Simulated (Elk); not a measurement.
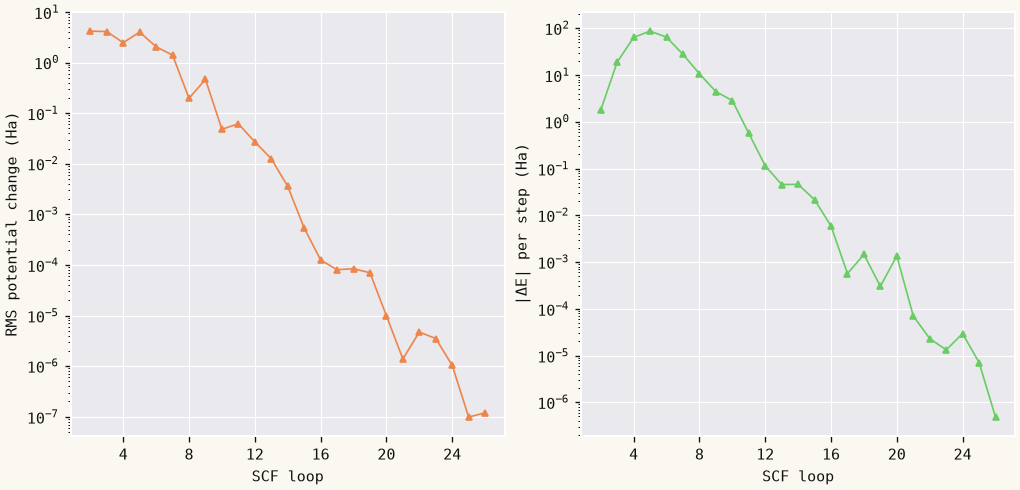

The plot shows the SCF loops of a calculation: RMS potential change, step-to-step change of the total energy. The target for the potential change is 10⁻⁶ Ha, and the program also tests an averaged energy change.

The run: Ho (Fm-3m, 1 atom in the cell), by DFT, PBE, all-electron APW+lo, Dirac cores, scalar-relativistic bands (Elk 11.2.3, patched build); R·Gmax 8, smearing of 0.054 eV, 10×10×10 k-mesh, collinear spins.

Q: How did this run end?

A: The run converged; it took 26 loops. The potential change falls unevenly and jumps up by a factor of two or more twice on the way down. One closing loop follows, which isn't drawn. The state reached needn't be the lowest one.

Q: Read the potential change at the first and at the last step drawn.

A: It starts near 4 and ends near 10⁻⁷ Ha.

The Elk run behind this took 69 s of wall time on one thread (processor not recorded).
